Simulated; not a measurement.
## Single-point calculation of GaN (part 1 of 3)

GaN (slab, 12 atoms in the cell), computed with DFT, PBEsol, plane waves, PAW, spin-polarised.

The structure derives from an entry of the Crystallography Open Database. Some settings of this run were made unusual or wrong on purpose.

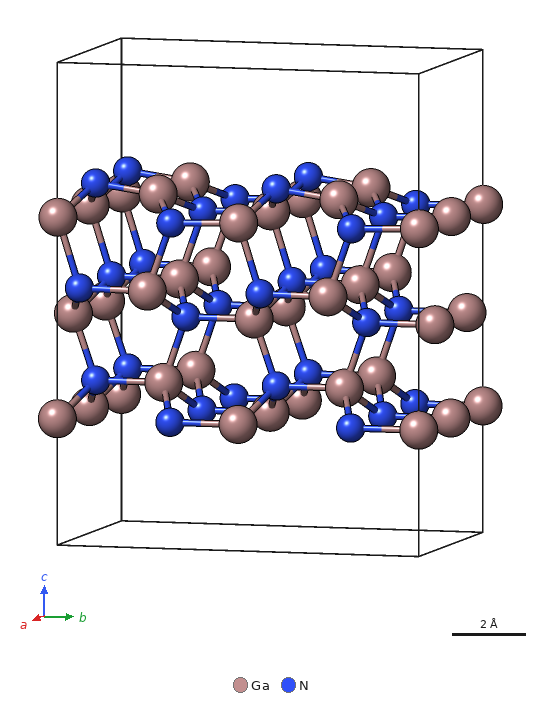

Figure 1. The structure (ball-and-stick view of the 2 × 2 repeat of the cell, with the vacuum cut short, seen slightly off an axis). An atom can appear more than once, as a periodic image. Near neighbours in the periodic cell (some may lie outside the picture): Ga has 3 N at 1.81 to 1.95 Å; N has 3 Ga at 1.81 to 1.95 Å; Ga has 4 N at 1.89 to 2.04 Å; N has 4 Ga at 1.89 to 2.04 Å.

**What the run reported**

| quantity | value |
| --- | --- |
| outcome | converged |
| electrons treated | 108 |
| free energy | −24732.9313 eV |
| Fermi energy | 0.521 eV |
| gap on the k-point mesh | 0.74 eV |
| net moment of the cell | 0.00 μB |
| integrated absolute moment | 0.00 μB |
| largest force (length of the vector) | 2.596 eV/Å |
| hardware | 2 threads of AMD EPYC (Zen 5), 32 GiB of memory available, shared host |
| wall time | 37 s (CPU time 71 s) |
| peak memory | 1.1 GiB |

**Notes**

The input was spoiled on purpose: a spin that needn't suit the system (`magnetization`). The run converged; whether the setting changed the result can't be told without a sound run beside it. The program warns: starting moments were lost or changed.

**Input file**
```yaml
crystal:
  lattice:
    - [3.1825784895, 0.0, 0.0]
    - [0.0, 5.1854260771, 0.0]
    - [0.0, 0.0, 23.4311189168]
  atoms:
    - { symbol: Ga, position: [0.0, 0.000805893, 0.362765433] }
    - { symbol: "N", position: [0.0, 0.624194107, 0.362765433] }
    - { symbol: Ga, position: [0.5, 0.500805893, 0.4019753093] }
    - { symbol: "N", position: [0.5, 0.124194107, 0.4019753093] }
    - { symbol: Ga, position: [0.5, 0.000805893, 0.4803950619] }
    - { symbol: "N", position: [0.5, 0.624194107, 0.4803950619] }
    - { symbol: Ga, position: [0.0, 0.4984750074, 0.5171938227] }
    - { symbol: "N", position: [0.0, 0.1231761895, 0.5182986887] }
    - { symbol: Ga, position: [0.0, 0.0041526098, 0.6011908868] }
    - { symbol: "N", position: [0.0, 0.6291486225, 0.5985651563] }
    - { symbol: Ga, position: [0.5, 0.4697273512, 0.6246857228] }
    - { symbol: "N", position: [0.5, 0.1235442761, 0.635273377] }
basis:
  ecutwfc: 420
kpoints:
  mp_grid: { grid: [8, 5, 1] }
hamiltonian:
  xc: pbesol
scf:
  occupations: { method: gaussian, width: 0.05 }
  max_iter: 80
output:
  forces: true
  eigenvalues: true
efield:
  axis: 3
  dipole_correction: true
  ramp_width: 0.04
magnetization:
  spin_polarized: true
  initial_magnetization: 15
```

Run as:
```bash
dft run input.yaml --threads 2 --pin off --max-ram 5120MiB --backend cpu --events-out ev --progress --plain --runs-dir out
```

**Output**
```
Engine: dft, x86_64-unknown-linux-gnu
Pseudopotentials: kind: paw
Pseudopotential: Ga, paw, valence charge 13, recommended cutoff 420 eV (normal), Ga.paw
Pseudopotential: N, paw, valence charge 5, recommended cutoff 420 eV (normal), N.paw
Functional definition: PBEsol
  exchange = pbesol_x
  correlation = pbesol_c
Crystal: 12 atoms, lattice volume = 386.684 Å³
Basis set: ecut = 420 eV, 7581 PW (Γ), exchange–correlation on 48×72×320 points (8 copies of the dense FFT grid, shifted against one another)
Bands: 74, of which v1, the nominal top of the filled ones, is band 54 counted from 1 (53 counted from 0)
Symmetry: 2 space group operations
k-points: 15 of 40 (time reversal used)
Non-local potential: Ga, projectors of the file, l = 0: 2, l = 1: 2, l = 2: 3, l = 3: 1
Non-local potential: N, projectors of the file, l = 0: 2, l = 1: 2, l = 2: 1
PAW form: soft (Blöchl's): semilocal exchange-correlation on the pseudo side does not see the compensation charge
PAW frozen core: Ga, regenerated for the run's functional, and the local potential with it (the file was generated under x = pbe(κ = 0.804, μ = 0.2195149727645171), c = pbe(β = 0.06672455060314922))
PAW frozen core: N, regenerated for the run's functional, and the local potential with it (the file was generated under x = pbe(κ = 0.804, μ = 0.2195149727645171), c = pbe(β = 0.06672455060314922))
PAW one-centre angular grid: Ga, 590 points (default); XC on 64 Gauss nodes
PAW one-centre angular grid: N, 110 points (default); XC on 64 Gauss nodes
Initial density: superposition of atomic densities (neutral atoms: chi_scale 0, normalization atom)
Starting moments: Σ|m| = 15 μB on 12 of 12 sites
Initial wavefunctions: pseudopotential atomic-orbital guess
Functional: x = pbesol(κ = 0.804, μ = 0.12345679012345678), c = pbesol(β = 0.046)
```
